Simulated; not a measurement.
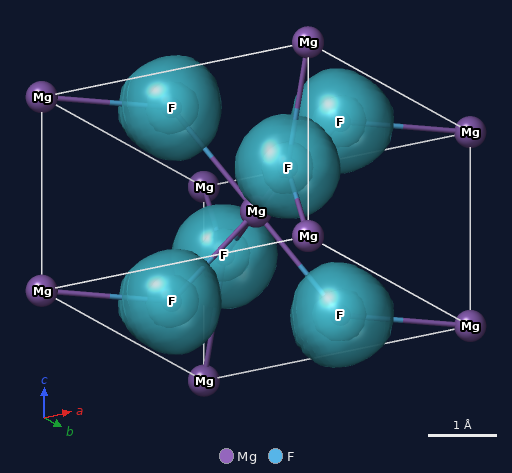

Figure 1: MgF$_{2}$. Isosurface of the electron localisation function at 0.75 (cyan), seen at an oblique angle. Only the valence region is drawn (cores and ρ < 0.01 e/Å³ removed). Sticks mark near contacts.

Space group P4₂/mnm; computed pressure about 5 GPa in this cell.

All numbers below come from DFT PBE, scalar-relativistic, plane waves, PAW.

Question: What do the ELF domains correspond to?

Answer: The ELF exceeds this value in four regions wrapped around F (the valence shell of each), counted in one cell of 6 atoms. Regions shared between cells count once.

Values along some short contacts:
Mg–F (1.98 Å): the ELF peaks at about 0.80 in the valence shell of F, 0.5 Å from its nucleus, and is about 0.20 at the midpoint (an ionic contact with no shared pair).

Question: Metal or insulator at this level of theory?

Answer: It is gapped, with a Kohn–Sham gap of 7.1 eV on the k-point mesh, an upper bound to the gap of this method.

The PBE single point behind this (6 atoms in its input) took 3 s of wall time on one thread of Intel Xeon 6975P-C (Granite Rapids). The command was `dft run input.yaml --threads 1 --pin off --max-ram 2560MiB --backend cpu --events-out ev --progress --plain --runs-dir out`. The host was shared, and the program was a development build.
